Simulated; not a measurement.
Run report: In16NO23 (charge −1), geometry relaxation (part 2 of 3)

The same run, continued: In16NO23 (defect cell, 40 atoms in the cell, total charge −1); DFT PBE, scalar-relativistic, plane waves, PAW, no spin polarisation; cutoff 420 eV, 2×2×2 k-mesh, Gaussian smearing of 0.01 eV. The structure derives from a Materials Project entry. It belongs to a series of runs on one base structure; here: N on a O site (e), charge -1, atoms relaxed at the host's cell.

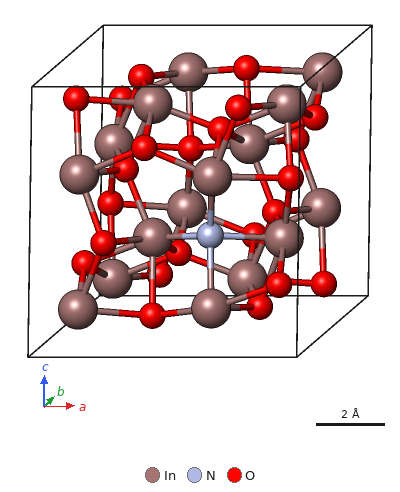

**Figure 1.** The geometry at step 4 of the log (ball-and-stick view of the cell of the calculation, seen slightly off an axis).

### Log, continued
```
SCF iter   1: F=—  HF=-102990.873961 eV  |F-HF|=—  |Δ(HF+E_count)|=         —  Δρ=3.20e-3  dr2=2.79e-2  ethr=1.32e-4  ⟨swp⟩=3.7  Hψ=1330  notcnv=0  defer=108
preconditioner: auto → Resta (q_TF=auto, 2.549 Å⁻¹)  ε∞=4.6  [insulator: Δε(μ)=1.658 eV  Ē_g=16.005 eV  σ=0.010 eV  W_gap=1.00  n_scr=152 (ndim 8)  ℏωp=30.3 eV  f_vac=0.021  D(μ)=0.00/eV (n_scr^D=0)  ε∞_Penn≈4.6]
SCF iter   2: F=—  HF=-102990.865703 eV  |F-HF|=—  |Δ(HF+E_count)|=   8.26e-3  Δρ=1.38e-3  dr2=4.42e-3  ethr=7.94e-6  ⟨swp⟩=2.0  Hψ=1218  notcnv=0  defer=108
SCF iter   3: F=—  HF=-102990.865413 eV  |F-HF|=—  |Δ(HF+E_count)|=   2.90e-4  Δρ=4.86e-4  dr2=1.13e-3  ethr=1.26e-6  ⟨swp⟩=2.0  Hψ=1009  notcnv=0  defer=108
SCF iter   4: F=—  HF=-102990.865291 eV  |F-HF|=—  |Δ(HF+E_count)|=   1.23e-4  Δρ=1.70e-4  dr2=1.86e-4  ethr=3.21e-7  ⟨swp⟩=2.0  Hψ=999  notcnv=0  defer=108
SCF iter   5: F=—  HF=-102990.865287 eV  |F-HF|=—  |Δ(HF+E_count)|=   3.43e-6  Δρ=5.91e-5  dr2=2.46e-5  ethr=5.27e-8  ⟨swp⟩=2.0  Hψ=759  notcnv=0  defer=108
SCF iter   6: F=-102990.865282 eV  HF=-102990.865286 eV  |F-HF|=3.63e-6  |Δ(HF+E_count)|=   1.09e-6  Δρ=3.44e-5  dr2=5.98e-6  ethr=2.44e-9  ⟨swp⟩=16.7  Hψ=6215  notcnv=0
SCF 3 converged in 6 iterations: F = -102990.865282 eV  dr2 = 5.98e-6
relax step   3: F+E_penalty+E_count = -102990.86528241 eV  Δ(F+E_penalty+E_count) = -5.187e-2 eV  max|allowed force component| = 7.388e-2 eV/Å  Δτ_max = 0.0274 Å  (6 SCF iters, dr2 threshold 8.60e-6 eV, accepted)
SCF iter   1: F=—  HF=-102990.877498 eV  |F-HF|=—  |Δ(HF+E_count)|=         —  Δρ=1.90e-3  dr2=1.00e-2  ethr=2.22e-5  ⟨swp⟩=3.0  Hψ=1323  notcnv=0  defer=108
preconditioner: auto → Resta (q_TF=auto, 2.549 Å⁻¹)  ε∞=4.6  [insulator: Δε(μ)=1.691 eV  Ē_g=16.002 eV  σ=0.010 eV  W_gap=1.00  n_scr=152 (ndim 8)  ℏωp=30.3 eV  f_vac=0.021  D(μ)=0.00/eV (n_scr^D=0)  ε∞_Penn≈4.6]
SCF iter   2: F=—  HF=-102990.874279 eV  |F-HF|=—  |Δ(HF+E_count)|=   3.22e-3  Δρ=8.04e-4  dr2=1.73e-3  ethr=2.85e-6  ⟨swp⟩=2.0  Hψ=984  notcnv=0  defer=108
SCF iter   3: F=—  HF=-102990.873944 eV  |F-HF|=—  |Δ(HF+E_count)|=   3.35e-4  Δρ=1.92e-4  dr2=1.97e-4  ethr=4.92e-7  ⟨swp⟩=2.0  Hψ=999  notcnv=0  defer=108
SCF iter   4: F=—  HF=-102990.873962 eV  |F-HF|=—  |Δ(HF+E_count)|=   1.74e-5  Δρ=1.44e-4  dr2=1.13e-4  ethr=5.59e-8  ⟨swp⟩=2.0  Hψ=1057  notcnv=0  defer=108
SCF iter   5: F=—  HF=-102990.873937 eV  |F-HF|=—  |Δ(HF+E_count)|=   2.51e-5  Δρ=2.70e-5  dr2=4.37e-6  ethr=3.20e-8  ⟨swp⟩=2.0  Hψ=1003  notcnv=0  defer=108
SCF iter   6: F=—  HF=-102990.874409 eV  |F-HF|=—  |Δ(HF+E_count)|=   4.72e-4  Δρ=2.57e-5  dr2=3.16e-6  ethr=1.24e-9  ⟨swp⟩=2.0  Hψ=1068  notcnv=0  defer=108
SCF iter   7: F=—  HF=-102990.874409 eV  |F-HF|=—  |Δ(HF+E_count)|=   4.03e-7  Δρ=4.91e-6  dr2=1.40e-7  ethr=8.98e-10  ⟨swp⟩=2.0  Hψ=1028  notcnv=0  defer=108
SCF iter   8: F=-102990.874409 eV  HF=-102990.874409 eV  |F-HF|=1.49e-8  |Δ(HF+E_count)|=   1.19e-7  Δρ=2.55e-6  dr2=2.95e-8  ethr=2.84e-11  ⟨swp⟩=14.0  Hψ=4661  notcnv=0
SCF 4 converged in 8 iterations: F = -102990.874409 eV  dr2 = 2.95e-8
relax step   4: F+E_penalty+E_count = -102990.87440861 eV  Δ(F+E_penalty+E_count) = -9.126e-3 eV  max|allowed force component| = 3.101e-2 eV/Å  Δτ_max = 0.0138 Å  (8 SCF iters, accepted)
SCF iter   1: F=—  HF=-102990.874769 eV  |F-HF|=—  |Δ(HF+E_count)|=         —  Δρ=4.08e-4  dr2=4.40e-4  ethr=1.80e-6  ⟨swp⟩=2.0  Hψ=1311  notcnv=0  defer=108
preconditioner: auto → Resta (q_TF=auto, 2.549 Å⁻¹)  ε∞=4.6  [insulator: Δε(μ)=1.702 eV  Ē_g=16.001 eV  σ=0.010 eV  W_gap=1.00  n_scr=152 (ndim 8)  ℏωp=30.3 eV  f_vac=0.021  D(μ)=0.00/eV (n_scr^D=0)  ε∞_Penn≈4.6]
SCF iter   2: F=—  HF=-102990.874662 eV  |F-HF|=—  |Δ(HF+E_count)|=   1.07e-4  Δρ=1.84e-4  dr2=8.46e-5  ethr=1.25e-7  ⟨swp⟩=2.0  Hψ=967  notcnv=0  defer=108
SCF iter   3: F=—  HF=-102990.875130 eV  |F-HF|=—  |Δ(HF+E_count)|=   4.68e-4  Δρ=7.29e-5  dr2=2.51e-5  ethr=2.40e-8  ⟨swp⟩=2.0  Hψ=999  notcnv=0  defer=108
SCF iter   4: F=—  HF=-102990.875127 eV  |F-HF|=—  |Δ(HF+E_count)|=   2.93e-6  Δρ=2.32e-5  dr2=3.35e-6  ethr=7.14e-9  ⟨swp⟩=2.0  Hψ=1027  notcnv=0  defer=108
SCF iter   5: F=—  HF=-102990.875127 eV  |F-HF|=—  |Δ(HF+E_count)|=   6.75e-8  Δρ=7.34e-6  dr2=3.37e-7  ethr=9.53e-10  ⟨swp⟩=2.0  Hψ=841  notcnv=0  defer=108
SCF iter   6: F=—  HF=-102990.875127 eV  |F-HF|=—  |Δ(HF+E_count)|=   1.93e-8  Δρ=4.85e-6  dr2=1.16e-7  ethr=2.84e-11  ⟨swp⟩=12.3  Hψ=4676  notcnv=0
SCF iter   7: F=-102990.875127 eV  HF=-102990.875127 eV  |F-HF|=3.93e-9  |Δ(HF+E_count)|=   2.71e-9  Δρ=1.04e-6  dr2=6.25e-9  ethr=2.84e-11  ⟨swp⟩=7.0  Hψ=3506  notcnv=0
SCF 5 converged in 7 iterations: F = -102990.875127 eV  dr2 = 6.25e-9
relax step   5: F+E_penalty+E_count = -102990.87512660 eV  Δ(F+E_penalty+E_count) = -7.180e-4 eV  max|allowed force component| = 5.640e-3 eV/Å  Δτ_max = 0.0046 Å  (7 SCF iters, accepted)
SCF converged after 7 iterations
Free energy (F): -102990.875127 eV
Harris-Foulkes:  -102990.875127 eV  (|F-HF|=3.93e-9)
Internal energy: -102990.875127 eV  (E = F + TS)
E sigma→0 (E₀):  -102990.875127 eV
Fermi energy:    9.939129 eV
--- Per-component energies (eV) ---
  E_band       = -57.930761
  E_kinetic    = 8077.686435
  E_local      = -23979.798762  (includes V_loc(G=0)·N_el)
  E_nonlocal   = 7092.354535
  E_hartree    = 9196.783911
  E_xc         = -5182.369998
  E_vxc        = -3811.646667  (∫ρ·V_xc dr)
  E_paw        = -70332.596498  (= ΣΔE_a)
  E_vpaw       = -5830.148486  (= ΣTr[D̂ρ^β])
  E_aug_tail   = 0.055866  (compensation charges beyond the density's cutoff)
  E_ewald      = -27862.990615
  E_smearing   = -0.000000  (= −TS)
  E_closure    = 0.000000  (closes the sum)
  E_deformation_potential = -17.010837  (in the stress; not in F)
  Σ components = -102990.875127   (vs F -102990.875127, Δ=0.00e0)
--- Forces (eV/Å), atoms counted from 1 ---
  atom   1  In     0.00276630    -0.00081663     0.00170158
  atom   2  In    -0.00086879    -0.00137398     0.00102486
  atom   3  In     0.00179353     0.00144694    -0.00088791
  atom   4  In     0.00188374     0.00000332     0.00300227
  atom   5  In     0.00035632     0.00227671     0.00088791
  atom   6  In    -0.00075551    -0.00143938    -0.00102486
  atom   7  In    -0.00209037     0.00198737    -0.00170158
  atom   8  In    -0.00093900     0.00163303    -0.00300227
  atom   9  In     0.00000050    -0.00148273    -0.00168597
  atom  10  In     0.00217408    -0.00082589     0.00022264
  atom  11  In     0.00101940     0.00082577     0.00149023
  atom  12  In    -0.00011470     0.00081350     0.00021167
  atom  13  In     0.00020544     0.00129571    -0.00149023
  atom  14  In    -0.00180228     0.00146986    -0.00022264
  atom  15  In    -0.00128433    -0.00074094     0.00168597
  atom  16  In     0.00076186     0.00030742    -0.00021167
  atom  17  N      0.00325642     0.00564028     0.00000000
  atom  18  O     -0.00209219     0.00004371     0.00219420
  atom  19  O     -0.00206219    -0.00357182    -0.00000000
  atom  20  O      0.00108395    -0.00179004    -0.00219420
  atom  21  O     -0.00123960    -0.00146526    -0.00089263
  atom  22  O      0.00041805    -0.00186798    -0.00125651
  atom  23  O      0.00150352    -0.00237517    -0.00010298
  atom  24  O     -0.00011668    -0.00053012     0.00042823
  atom  25  O     -0.00182675    -0.00057195     0.00125651
  atom  26  O     -0.00280871     0.00011450     0.00010298
  atom  27  O     -0.00040076    -0.00036611    -0.00042823
  atom  28  O     -0.00064915    -0.00180616     0.00089263
  atom  29  O     -0.00093376    -0.00161731    -0.00000000
  atom  30  O      0.00162636     0.00095711     0.00063500
  atom  31  O      0.00023441     0.00040601     0.00000000
  atom  32  O      0.00001570     0.00188702    -0.00063500
  atom  33  O     -0.00042238     0.00039623    -0.00140818
  atom  34  O     -0.00147971    -0.00128165     0.00056262
  atom  35  O     -0.00034923     0.00084088    -0.00125360
  atom  36  O     -0.00003878     0.00238704    -0.00233133
  atom  37  O      0.00208663     0.00115993     0.00233133
  atom  38  O      0.00055434    -0.00016768     0.00140818
  atom  39  O     -0.00037008    -0.00192229    -0.00056262
  atom  40  O      0.00090283     0.00011800     0.00125360
  max |Σ_I F_I| component: 2.72e-6 eV/Å
--- Charged-cell corrections in eV (Makov–Payne, q = -1.000 e, ε = [12.976, 12.976, 16.515]) ---
  F (periodic)     = -102990.875127  (uncorrected; the corrections below are reported, never added to it)
  E_corr1          = +0.179570  (monopole, q²α_M/2ε̄L, of the cell on which ε is isotropic)
  F Makov-Payne    = -102990.695556  (F + E_corr1; no measured alignment; for a localised charge, not one spread in a band: unchecked)
  no potential alignment in this run, which stands beside a crystal: run the host's input off dft write-host-input, and read the two finished runs by dft place-levels (neither reads a slab, a wire or a sheet, whose cell leaves a vacuum)
--- Band table (eV) ---
  k-point 0: bands = ["-8.9131", "-8.6594", "-8.6334", "-8.5912", "-8.4545", "-8.4240", "-8.3623", "-8.3141", "-8.2856", "-8.2621", "-8.2232", "-8.1946", "-8.1759", "-8.1612", "-8.1520", "-8.1357", "-8.1153", "-8.1068", "-8.0931", "-8.0542", "-8.0358", "-8.0173", "-7.9961", "-4.9570", "-4.0923", "-4.0853", "-4.0789", "-4.0732", "-4.0496", "-4.0434", "-4.0219", "-4.0175", "-4.0062", "-3.9978", "-3.9867", "-3.9601", "-3.9503", "-3.9458", "-3.9397", "-3.9285",
      "-3.9234", "-3.9124", "-3.9090", "-3.9020", "-3.8973", "-3.8877", "-3.8823", "-3.8751", "-3.8585", "-3.8511", "-3.8454", "-3.8321", "-3.8279", "-3.8110", "-3.8053", "-3.8011", "-3.7956", "-3.7864", "-3.7808", "-3.7785", "-3.7650", "-3.7518", "-3.7490", "-3.7444", "-3.7370", "-3.7282", "-3.7222", "-3.7079", "-3.7030", "-3.6901", "-3.6665", "-3.6649", "-3.6532", "-3.6470", "-3.6330", "-3.6237", "-3.6145", "-3.5990", "-3.5914", "-3.5767",
      "-3.5623", "-3.5439", "-3.5347", "-3.5274", "-3.5171", "-3.5087", "-3.4847", "-3.4686", "-3.4454", "-3.4423", "-3.4053", "-3.3259", "-3.2958", "-3.2830", "-3.2463", "-3.1854", "-3.0421", "-3.0387", "-2.9453", "-2.8413", "-2.8364", "-2.7328", "-2.7263", "-1.4972", "2.9840", "3.2356", "3.2979", "3.3037", "3.6605", "3.8910", "3.9251", "3.9313", "3.9777", "4.0240", "4.1112", "4.2803", "4.5242", "4.5714", "4.7020", "4.7612",
      "4.7806", "5.2579", "5.3001", "5.3373", "5.6278", "5.6770", "5.7141", "5.7415", "5.7831", "5.8578", "6.0020", "6.0564", "6.0683", "6.1612", "6.3145", "6.3681", "6.5050", "6.6015", "6.6128", "6.6324", "6.6722", "6.6803", "6.7411", "6.8509", "6.9527", "6.9985", "7.0062", "7.0322", "7.0823", "7.1118", "7.1865", "7.2845", "7.4185", "7.4665", "7.5393", "7.6524", "7.6725", "7.7261", "7.8587", "7.8867",
      "7.9024", "7.9417", "7.9648", "8.0129", "8.0270", "8.0313", "8.0467", "8.0543", "8.0712", "8.0831", "8.1247", "8.1776", "8.1967", "8.6360", "8.8251", "9.0806", "10.7900", "12.9070", "12.9139", "12.9438", "13.4316", "13.5546", "13.6273", "13.6581", "13.7160", "13.7564", "13.8872", "14.3485", "14.3560", "14.4328", "14.4704", "15.3028", "15.3572", "15.4242", "15.4944", "16.5483", "16.5941", "16.6290", "16.6952", "17.1228",
      "17.3046", "17.3400", "17.4222", "17.4544", "17.5294", "17.5434", "17.6127", "17.6764", "17.8344", "17.9059", "17.9729", "18.0059", "18.0433", "18.2196", "18.3027", "18.3808"]
  k-point 1: bands = ["-8.9053", "-8.6673", "-8.6455", "-8.5972", "-8.4389", "-8.4232", "-8.3598", "-8.2832", "-8.2612", "-8.2542", "-8.2278", "-8.2211", "-8.2029", "-8.1826", "-8.1547", "-8.1426", "-8.1279", "-8.1214", "-8.0742", "-8.0457", "-8.0242", "-8.0086", "-7.9917", "-4.9567", "-4.0925", "-4.0790", "-4.0715", "-4.0664", "-4.0536", "-4.0377", "-4.0250", "-4.0162", "-4.0054", "-3.9878", "-3.9854", "-3.9777", "-3.9657", "-3.9589", "-3.9443", "-3.9402",
      "-3.9291", "-3.9239", "-3.9118", "-3.9044", "-3.8946", "-3.8822", "-3.8782", "-3.8677", "-3.8596", "-3.8511", "-3.8417", "-3.8309", "-3.8204", "-3.8149", "-3.8058", "-3.8036", "-3.7966", "-3.7889", "-3.7814", "-3.7721", "-3.7654", "-3.7578", "-3.7481", "-3.7416", "-3.7354", "-3.7267", "-3.7152", "-3.7098", "-3.7013", "-3.6906", "-3.6845", "-3.6751", "-3.6560", "-3.6443", "-3.6356", "-3.6185", "-3.6125", "-3.5983", "-3.5862", "-3.5775",
      "-3.5691", "-3.5462", "-3.5285", "-3.5194", "-3.5128", "-3.4719", "-3.4574", "-3.4475", "-3.4204", "-3.3928", "-3.3744", "-3.3601", "-3.3509", "-3.2998", "-3.2813", "-3.1950", "-3.0769", "-3.0287", "-2.9199", "-2.8684", "-2.8217", "-2.7562", "-2.7064", "-1.4987", "3.0703", "3.2211", "3.4123", "3.5674", "3.6084", "3.6647", "3.7058", "3.8368", "3.8783", "3.9376", "4.0264", "4.1749", "4.6196", "4.6872", "4.8933", "4.9469",
      "5.1271", "5.2884", "5.3445", "5.3881", "5.4547", "5.5100", "5.5612", "5.6884", "5.7594", "5.9407", "5.9479", "6.0869", "6.1962", "6.2251", "6.2648", "6.2878", "6.3720", "6.4762", "6.5193", "6.5646", "6.6064", "6.6424", "6.6730", "6.7490", "6.9463", "7.0613", "7.1517", "7.2428", "7.2624", "7.2887", "7.3303", "7.3822", "7.4001", "7.5049", "7.5601", "7.6728", "7.6947", "7.7391", "7.7611", "7.8244",
      "7.8592", "7.8724", "7.9038", "7.9199", "7.9681", "7.9872", "8.0243", "8.0524", "8.0759", "8.0990", "8.1171", "8.1408", "8.2289", "8.6288", "8.7647", "9.0883", "10.9843", "12.6109", "12.6992", "12.7288", "13.4646", "13.6953", "13.7261", "13.9240", "13.9835", "14.0890", "14.1388", "14.1805", "14.2482", "14.4851", "14.7162", "14.9343", "15.6159", "15.6732", "15.8706", "15.9935", "16.0634", "16.1791", "16.2749", "16.5935",
      "16.7341", "16.8738", "17.0012", "17.3794", "17.5411", "17.8499", "17.8906", "17.9580", "18.2798", "18.3166", "18.3724", "18.4019", "18.4751", "18.5621", "18.5923", "18.6479"]
```

Timing: the PBE relaxation behind this (40 atoms in its input) took 1.9 min (wall time) on 4 threads of Arm Neoverse V1, with a peak memory of 1.8 GiB. The command was `dft run input.yaml --threads 4 --pin off --max-ram 10240MiB --backend cpu --events-out ev --progress --plain --runs-dir out`. The machine was shared, so the time is rough. The program was a development build.
